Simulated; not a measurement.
Geometry relaxation, with input and output: AlGaN2 (part 3 of 3)

AlGaN2 (interface cell, 24 atoms in the cell); DFT PBE, scalar-relativistic, plane waves, PAW, no spin polarisation; cutoff 420 eV, 9×5×2 k-mesh, Gaussian smearing of 0.05 eV. The structure derives from an entry of the Crystallography Open Database. It belongs to a series of runs on one base structure; here: film shifted by (0, 0) in the plane.

Geometry of the input (Å; fractional positions):
```
3.2184  0.0000  0.0000
-1.6092  5.9379  0.0000
0.0000  0.0000  14.5346
Ga 0.1211  0.2423  0.0344
Ga -0.1472  -0.2945  0.0626
N  -0.7320  0.5360  0.0982
N  -1.0004  -0.0007  0.1264
Ga -0.4890  0.0219  0.2037
Ga -0.7574  -0.5148  0.2319
N  -1.3422  0.3156  0.2675
N  -1.6105  -0.2211  0.2957
Ga -1.0992  -0.1984  0.3731
Ga -1.3676  -0.7351  0.4013
N  -1.9523  0.0953  0.4368
N  -2.2207  -0.4414  0.4651
Al -2.2207  -0.4414  0.6013
Al -2.4899  -0.9798  0.6285
N  -3.0729  -0.1459  0.6600
N  -3.3434  -0.6867  0.6891
Al -2.8341  -0.6682  0.7615
Al -3.1033  -1.2065  0.7888
N  -3.6863  -0.3726  0.8202
N  -3.9567  -0.9135  0.8494
Al -3.4475  -0.8949  0.9218
Al -3.7166  -1.4333  0.9490
N  -4.2997  -0.5994  0.9805
N  -4.5701  -1.1402  1.0096
```

**Output, continued**
```
  k-point 2: bands = ["-7.9243", "-7.5600", "-7.4050", "-7.2647", "-7.2242", "-7.0952", "-6.8699", "-6.5655", "-6.4152", "-6.3939", "-6.3780", "-6.1223", "-6.0104", "-5.9299", "-5.8673", "-5.8497", "-5.8077", "-5.7662", "-5.7264", "-5.6780", "-5.6629", "-5.6215", "-5.6192", "-5.6044", "-5.5734", "-5.5517", "-5.5230", "-5.5040", "-5.4647", "-5.4586", "-5.4272", "-5.3694", "-5.3341", "-5.3000", "-5.2415", "-5.2212", "-5.0255", "-4.8009", "-4.5919", "-4.3408", "-3.9942", "-3.7512", "1.1203", "1.3587", "1.6381", "2.1068", "2.4541", "2.7502", "3.0271", "3.3592", "3.4962", "3.6391", "4.9399", "5.1569", "5.3047", "5.4056", "5.4373", "5.6236", "5.7543", "5.7693", "5.9690", "6.0016", "6.2327", "6.3753", "6.3956", "6.4086", "6.4674", "6.5490", "6.6756", "6.7724", "6.7940", "6.9042", "6.9845", "7.2178", "7.2597", "7.3739", "7.5904", "9.2772", "9.8802", "11.3198", "11.8934", "12.1038", "12.3735", "12.6775", "12.8052", "13.0695", "13.2506", "13.6088", "13.9369", "14.1138", "14.6669", "15.1977", "15.3442", "15.5366", "15.9030", "15.9700", "16.2503", "16.2884", "16.4629", "16.6595", "16.9946", "17.0365"]
  k-point 45: bands = ["-7.5511", "-7.3056", "-7.2268", "-7.1713", "-6.9218", "-6.8758", "-6.5502", "-6.4694", "-6.4516", "-6.2605", "-6.0631", "-5.8980", "-5.8668", "-5.8523", "-5.8287", "-5.7905", "-5.6705", "-5.6275", "-5.6126", "-5.5930", "-5.5715", "-5.5668", "-5.5467", "-5.5146", "-5.5128", "-5.5028", "-5.4771", "-5.4642", "-5.4046", "-5.3060", "-5.2476", "-5.2190", "-5.0628", "-4.9851", "-4.7938", "-4.7221", "-4.5580", "-4.2189", "-4.0117", "-3.9178", "-3.7022", "-3.5775", "1.2841", "1.3816", "1.7591", "2.0280", "2.1809", "2.2838", "2.4641", "2.8105", "2.8380", "3.0297", "3.3772", "3.4216", "3.7501", "4.1437", "4.2979", "4.3741", "4.4170", "4.6638", "4.7975", "4.8751", "5.1945", "5.3898", "5.4634", "5.6934", "5.8565", "5.9871", "6.0551", "6.1604", "6.3225", "6.3910", "6.4945", "6.5419", "6.7128", "6.8076", "7.1462", "7.7013", "9.5034", "12.0194", "12.4337", "12.6751", "12.7613", "13.1379", "13.4423", "13.5183", "13.7185", "13.8027", "14.0467", "14.3055", "14.5543", "14.8535", "15.0482", "15.2233", "15.4355", "15.6504", "15.6699", "15.7500", "15.9230", "16.0239", "16.3513", "16.5982"]
--- Relaxed structure (16 steps of the walk, 16 accepted, 1 SCFs on fresh bases) ---
  F+E_penalty+E_count = -30550.34040121 eV   max|allowed force component| = 8.581e-3 eV/Å   (the final SCF, on the basis selected at the relaxed cell)
  cell:  # Å, volume = 280.5280 Å³
    - [3.2184289305, -1.3550518943637784e-11, 4.637387003435405e-111]
    - [-1.609214465225, 5.937851646406775, -1.2066519259962636e-110]
    - [2.0942761877789824e-110, -2.3860687477250154e-110, 14.679220397147429]
  atoms:
    - { symbol: Ga, position: [0.40154106410184315, 0.3034790507451662, 0.07452462562317418] }
    - { symbol: Ga, position: [0.1306574568484041, -0.23716262640450902, 0.09072316815534698] }
    - { symbol: N, position: [-0.45855404492025126, 0.5844418304871274, 0.13757611801754088] }
    - { symbol: N, position: [-0.725254496248405, 0.050375355426322495, 0.15860388087896043] }
    - { symbol: Ga, position: [-0.2243869848414008, 0.05211313013548875, 0.239170934993284] }
    - { symbol: Ga, position: [-0.4953171557801959, -0.48953167782511625, 0.2674306378726382] }
    - { symbol: N, position: [-1.08093040671961, 0.3392095804458642, 0.3034224112522025] }
    - { symbol: N, position: [-1.349006653072706, -0.19736343062752812, 0.32820341882656573] }
    - { symbol: Ga, position: [-0.8476149600109513, -0.19464614290806956, 0.4066564770203003] }
    - { symbol: Ga, position: [-1.1181213338889955, -0.7357867481312239, 0.4348754056005222] }
    - { symbol: N, position: [-1.7035419891776646, 0.09333574588784306, 0.47025741787957226] }
    - { symbol: N, position: [-1.9717421214846802, -0.4435857014372961, 0.4976363463755478] }
    - { symbol: Al, position: [-2.4703408163323664, -0.4408877452302849, 0.5700589159252055] }
    - { symbol: Al, position: [-2.742136791600773, -0.9846483068768598, 0.5968826405124923] }
    - { symbol: N, position: [-3.3254175363808196, -0.15123073638453902, 0.6281869421182925] }
    - { symbol: N, position: [-3.596614789500507, -0.6940086384196373, 0.6543668082091038] }
    - { symbol: Al, position: [-3.0956508117728125, -0.6921628004744634, 0.7276055802088239] }
    - { symbol: Al, position: [-3.3644983729488924, -1.2299266837721663, 0.7557758937724346] }
    - { symbol: N, position: [-3.950263718828002, -0.4015352635254155, 0.7854642379805493] }
    - { symbol: N, position: [-4.219122077333561, -0.9392757270383455, 0.8137461798606568] }
    - { symbol: Al, position: [-3.724060060884618, -0.9492053379647525, 0.8891588013844428] }
    - { symbol: Al, position: [-3.9848204450605227, -1.4707775159283403, 0.912688830356573] }
    - { symbol: N, position: [-4.576898910178412, -0.6549159852517973, 0.9469910986475728] }
    - { symbol: N, position: [-4.846560061284093, -1.1936156595274667, 0.9665824650281969] }
--- Löwdin populations: 24 sites ---
  site symbol       q [e]
     0     Ga     12.2621
     1     Ga     12.2511
     2      N      5.7222
     3      N      5.7112
     4     Ga     12.2251
     5     Ga     12.2346
     6      N      5.7333
     7      N      5.7270
     8     Ga     12.2396
     9     Ga     12.2418
    10      N      5.8051
    11      N      5.8691
    12     Al      1.9097
    13     Al      1.9116
    14      N      6.0076
    15      N      6.0091
    16     Al      1.9325
    17     Al      1.9296
    18      N      6.0035
    19      N      6.0106
    20     Al      1.9158
    21     Al      1.9186
    22      N      5.8774
    23      N      5.9317
  spilling = 0.003976 (of n_electrons = 156.000000)
```

**File populations.tsv**
```
# site	symbol	l	j	q
# orbitals = lowdin
# n_electrons = 156.000000
# spilling = 0.003976
0	Ga	0_4S	-	0.911350
0	Ga	1_4P	-	1.377102
0	Ga	2_3D	-	9.973661
1	Ga	0_4S	-	0.835745
1	Ga	1_4P	-	1.437347
1	Ga	2_3D	-	9.978038
2	N	0_2S	-	1.451694
2	N	1_2P	-	4.270459
3	N	0_2S	-	1.438897
3	N	1_2P	-	4.272266
4	Ga	0_4S	-	0.840295
4	Ga	1_4P	-	1.404131
4	Ga	2_3D	-	9.980707
5	Ga	0_4S	-	0.835827
5	Ga	1_4P	-	1.418935
5	Ga	2_3D	-	9.979820
6	N	0_2S	-	1.424146
6	N	1_2P	-	4.309109
7	N	0_2S	-	1.423882
7	N	1_2P	-	4.303130
8	Ga	0_4S	-	0.834933
8	Ga	1_4P	-	1.424127
8	Ga	2_3D	-	9.980569
9	Ga	0_4S	-	0.832811
9	Ga	1_4P	-	1.428538
9	Ga	2_3D	-	9.980490
10	N	0_2S	-	1.419118
10	N	1_2P	-	4.385944
11	N	0_2S	-	1.422825
11	N	1_2P	-	4.446278
12	Al	0_3S	-	0.584690
12	Al	1_3P	-	1.325020
13	Al	0_3S	-	0.583488
13	Al	1_3P	-	1.328138
14	N	0_2S	-	1.417502
14	N	1_2P	-	4.590076
15	N	0_2S	-	1.417866
15	N	1_2P	-	4.591232
16	Al	0_3S	-	0.583886
16	Al	1_3P	-	1.348575
17	Al	0_3S	-	0.583790
17	Al	1_3P	-	1.345761
18	N	0_2S	-	1.418204
18	N	1_2P	-	4.585251
19	N	0_2S	-	1.426398
19	N	1_2P	-	4.584218
20	Al	0_3S	-	0.578885
20	Al	1_3P	-	1.336876
21	Al	0_3S	-	0.579111
21	Al	1_3P	-	1.339515
22	N	0_2S	-	1.444457
22	N	1_2P	-	4.432935
23	N	0_2S	-	1.408581
23	N	1_2P	-	4.523112
```

**Trajectory as extended XYZ (Å, eV, eV/Å), 4 of the 17 frames kept, from step=1 to step=17**
```
24
Lattice="3.2184 0.0000 0.0000 -1.6092 5.9379 0.0000 0.0000 0.0000 14.5346" Properties=species:S:1:pos:R:3:forces:R:3 step=1 energy=-30538.59028 pressure_GPa=3.79
Ga    0.0000    1.4385    0.5000    0.0001  -1.7696   6.7942
Ga    0.0000   -1.7485    0.9102    0.0001   2.7577   3.3490
N    -3.2184    3.1826    1.4272    0.0000  -1.7810   2.0888
N    -3.2184   -0.0044    1.8374    0.0004   1.3793   1.6316
Ga   -1.6092    0.1302    2.9611   -0.0001   0.3725   0.1669
Ga   -1.6092   -3.0568    3.3713    0.0000  -0.2464   0.3352
N    -4.8276    1.8743    3.8883    0.0000   0.2768  -0.1710
N    -4.8276   -1.3127    4.2985    0.0000  -0.2108  -0.3877
Ga   -3.2184   -1.1782    5.4222    0.0000   0.4260   1.1981
Ga   -3.2184   -4.3651    5.8324    0.0001  -0.1113   1.0359
N    -6.4369    0.5659    6.3494    0.0003  -0.1779   0.4740
N    -6.4369   -2.6210    6.7595   -0.0003  -0.3242   2.5519
Al   -6.4369   -2.6210    8.7395    0.0000   0.3539  -3.3809
Al   -6.4369   -5.8178    9.1355    0.0005   0.0046  -0.9962
N    -9.6553   -0.8663    9.5925   -0.0023   0.0827  -0.1608
N    -9.6553   -4.0777   10.0163    0.0017  -0.2692  -0.8624
Al   -8.0461   -3.9674   11.0687   -0.0003   0.2303   0.3211
Al   -8.0461   -7.1642   11.4647    0.0000  -0.1025   0.7874
N   -11.2645   -2.2127   11.9217    0.0002  -0.4362  -0.7194
N   -11.2645   -5.4241   12.3455    0.0001   0.5093  -0.8803
Al   -9.6553   -5.3138   13.3979    0.0000  -2.7333  -2.0351
Al   -9.6553   -8.5106   13.7939    0.0003   3.2538  -1.9633
N   -12.8737   -3.5590   14.2509   -0.0012  -2.3519  -3.7249
N   -12.8737   -6.7705   14.6746    0.0003   0.8676  -5.4522
24
Lattice="3.2184 0.0000 0.0000 -1.6092 5.9379 0.0000 0.0000 0.0000 14.6729" Properties=species:S:1:pos:R:3:forces:R:3 step=6 energy=-30546.99647 pressure_GPa=-4.91
Ga    0.0154    1.7981    1.0519    0.2235  -0.1651  -0.1061
Ga    0.0249   -1.4172    1.0784    0.0090   0.0885  -0.2167
N    -3.1772    3.4433    1.9368    0.1516   0.0906   0.1926
N    -3.1382    0.2387    2.1485   -0.0345   0.0833   0.0073
Ga   -1.5159    0.2794    3.3325    0.0680  -0.0949  -0.1565
Ga   -1.4700   -2.9035    3.8331    0.0367   0.0285  -0.0707
N    -4.6826    1.9626    4.3197    0.0534  -0.0151   0.0753
N    -4.6443   -1.1258    4.6829    0.0781   0.0705   0.0558
Ga   -3.0191   -1.0863    5.8500    0.0477  -0.1391   0.0198
Ga   -2.9358   -4.3362    6.2446   -0.0857   0.0586   0.0868
N    -6.1292    0.5271    7.0304    0.3840   0.2309  -1.2010
N    -6.1485   -2.6099    6.9610    0.3768  -0.0399   1.2077
Al   -6.6891   -2.6097    8.6661   -0.1048  -0.0264  -1.2551
Al   -6.7750   -5.8489    8.6057   -0.3031  -0.2626   1.3053
N    -9.9560   -0.9065    9.3939   -0.2580   0.1347  -0.3706
N    -9.8519   -4.1974    9.6777    0.0934  -0.0062   0.0007
Al   -8.2158   -4.1779   10.7700   -0.1425   0.0076   0.0774
Al   -8.1987   -7.2743   11.2239   -0.0370  -0.0534   0.1214
N   -11.4081   -2.4175   11.6157   -0.1388   0.0481   0.0928
N   -11.3511   -5.5652   12.1013    0.0084   0.0308   0.0074
Al   -9.7259   -5.5750   13.2059   -0.0237  -0.0701   0.0571
Al   -9.7051   -8.6731   13.4808   -0.1176  -0.0642   0.0995
N   -12.9055   -3.8768   14.1483   -0.1665  -0.0027  -0.0410
N   -12.8819   -7.0483   14.3499   -0.1190   0.0674   0.0106
24
Lattice="3.2184 0.0000 0.0000 -1.6092 5.9379 0.0000 0.0000 0.0000 14.6200" Properties=species:S:1:pos:R:3:forces:R:3 step=12 energy=-30550.01364 pressure_GPa=-3.68
Ga    0.7049    1.8232    1.1096    0.1300  -0.0942  -0.2138
Ga    0.3373   -1.3617    1.2118    0.6214   0.0288  -0.1512
N    -2.6617    3.4636    2.0095   -0.1726  -0.0343   0.0713
N    -2.6625    0.2883    2.2750    0.0029   0.0271   0.1263
Ga   -1.0232    0.2810    3.4652    0.0131   0.0561   0.0494
Ga   -0.9662   -2.9238    3.9002   -0.0158   0.0662  -0.0472
N    -4.1875    1.9874    4.4245    0.0372   0.0216  -0.0564
N    -4.1343   -1.1813    4.7918   -0.0096  -0.0683  -0.0704
Ga   -2.5115   -1.1659    5.9357    0.0412   0.0924   0.0621
Ga   -2.4772   -4.3804    6.3398    0.0047  -0.0644   0.1302
N    -5.6941    0.5462    6.8809    0.0378  -0.0129  -0.0687
N    -5.6206   -2.6434    7.2686   -0.0339  -0.0137   0.0006
Al   -7.2156   -2.6268    8.3268   -0.0067   0.0136   0.1066
Al   -7.1969   -5.8516    8.7306   -0.0108   0.0107   0.0195
N   -10.4139   -0.9046    9.1972    0.0291  -0.0223  -0.1177
N   -10.3504   -4.1244    9.5836   -0.0374   0.0118  -0.1115
Al   -8.7283   -4.1093   10.6505   -0.0208   0.0021   0.1527
Al   -8.7087   -7.3068   11.0543   -0.0070   0.0207   0.1711
N   -11.9256   -2.3805   11.5117    0.0034  -0.0481  -0.0919
N   -11.8720   -5.5836   11.9252   -0.0350   0.0958  -0.1651
Al  -10.2497   -5.6111   13.0157    0.0299  -0.1962   0.1356
Al  -10.2039   -8.7194   13.3733   -0.1471   0.2738  -0.0191
N   -13.4395   -3.8588   13.8623   -0.0876  -0.1332   0.1984
N   -13.2834   -7.0565   14.1953   -0.3674  -0.0330  -0.1115
24
Lattice="3.2184 0.0000 0.0000 -1.6092 5.9379 0.0000 0.0000 0.0000 14.6792" Properties=species:S:1:pos:R:3:forces:R:3 step=17 energy=-30550.34040 pressure_GPa=-3.43
Ga    0.8040    1.8020    1.0940    0.0005   0.0009   0.0052
Ga    0.8022   -1.4082    1.3317    0.0018  -0.0002   0.0004
N    -2.4163    3.4703    2.0195    0.0000   0.0021  -0.0017
N    -2.4152    0.2991    2.3282    0.0013  -0.0018   0.0027
Ga   -0.8060    0.3094    3.5108    0.0001   0.0008  -0.0050
Ga   -0.8064   -2.9068    3.9257    0.0007  -0.0019  -0.0030
N    -4.0248    2.0142    4.4540    0.0012  -0.0006   0.0024
N    -4.0241   -1.1719    4.8178    0.0006   0.0006   0.0046
Ga   -2.4148   -1.1558    5.9694    0.0005  -0.0001  -0.0030
Ga   -2.4146   -4.3690    6.3836    0.0007   0.0001  -0.0036
N    -5.6329    0.5542    6.9030    0.0006   0.0015   0.0031
N    -5.6321   -2.6339    7.3049    0.0000   0.0001   0.0028
Al   -7.2411   -2.6179    8.3680   -0.0001  -0.0007  -0.0038
Al   -7.2409   -5.8467    8.7618   -0.0004   0.0006  -0.0037
N   -10.4593   -0.8980    9.2213   -0.0003   0.0002   0.0044
N   -10.4586   -4.1209    9.6056   -0.0007   0.0003   0.0013
Al   -8.8493   -4.1100   10.6807   -0.0011   0.0009   0.0015
Al   -8.8492   -7.3031   11.0942    0.0000  -0.0009  -0.0008
N   -12.0675   -2.3843   11.5300   -0.0014   0.0010   0.0027
N   -12.0674   -5.5773   11.9452   -0.0003  -0.0026  -0.0014
Al  -10.4581   -5.6362   13.0522   -0.0015  -0.0011   0.0035
Al  -10.4581   -8.7333   13.3976   -0.0012  -0.0010   0.0041
N   -13.6765   -3.8888   13.9011   -0.0011   0.0065  -0.0086
N   -13.6775   -7.0875   14.1887    0.0001  -0.0048  -0.0040
```

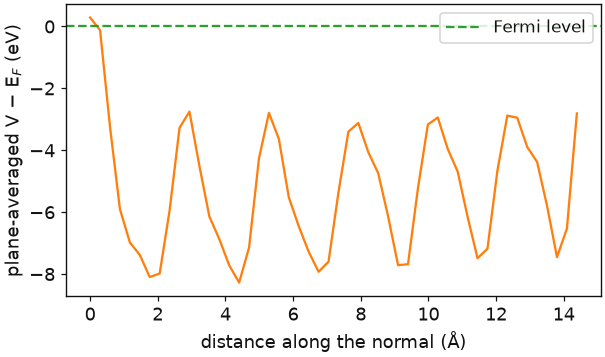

*Plane average of the electrostatic potential energy of an electron across the cell, from the Fermi level.*

**Key numbers**

```tsv
quantity	value
outcome	converged
electrons treated	156
free energy	−30550.3404 eV
Fermi energy	9.325 eV
gap on the k-point mesh	0.06 eV
final volume	280.53 Å³
largest force (length of the vector) at the end	0.011 eV/Å
hardware	4 threads of AMD EPYC (Zen 5), 64 GiB of memory available, shared host
wall time	5.5 min (CPU time 22 min)
peak memory	1.6 GiB
```

**Notes**

Warnings of the run: the structure was made exactly symmetric; the k-point mesh lowers the symmetry that the run can use.
